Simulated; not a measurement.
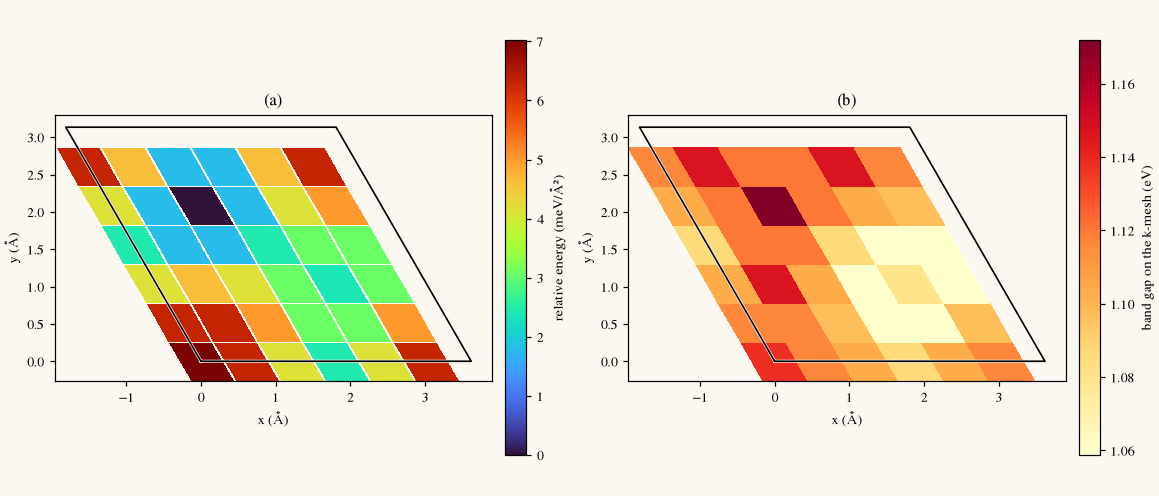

A bilayer of two HfS₂ sheets (1T type) (6 atoms in the cell). The upper layer of a bilayer is slid over the lower one; relaxed at each slide: the heights of all atoms; the origin of the map has S4 above S3. Places are given modulo a cell vector. The map is drawn in real space over the plane of the slide. Grid: 6 × 6 points; 10 points were computed and 26 follow by symmetry. Energies: meV/Å², counted from the lowest grid point. Theory: DFT PBE+D3(BJ), scalar-relativistic, plane waves, PAW. Settings: cutoff 420 eV, k-mesh 9×9×1, gaussian smearing 0.05 eV, no spin polarisation.

Panel (a) is the energy; panel (b) is the computed band gap on the k-mesh, in eV.

Drawn: one coloured cell a grid point, the outline of one cell of the plane.

**How does the band gap on the k-mesh vary over the map, and what is it at the lowest grid point?**

It runs from 1.06 eV at (3/6, 1/6) of the cell vectors to 1.17 eV at (2/6, 4/6) of the cell vectors. At the lowest grid point, (2/6, 4/6) of the cell vectors, it is 1.17 eV.

```
second ↓, first →   0/6   1/6   2/6   3/6   4/6   5/6
              5/6  1.12  1.15  1.12  1.12  1.15  1.12
              4/6  1.10  1.12  1.17  1.12  1.10  1.10
              3/6  1.09  1.12  1.12  1.09  1.06  1.06
              2/6  1.10  1.15  1.10  1.06  1.08  1.06
              1/6  1.12  1.12  1.10  1.06  1.06  1.10
              0/6  1.14  1.12  1.10  1.09  1.10  1.12
```

PAW datasets: the set soft_1.

Run time: a run of the calculation behind this (6 atoms in its input) took 28 min of wall time on one thread of Arm Neoverse V1. Launch command: `dft run input.yaml --threads 1 --pin off --max-ram 3072MiB --backend cpu --events-out ev --progress --plain --runs-dir out`. The host was shared with other jobs. The program was a development build.
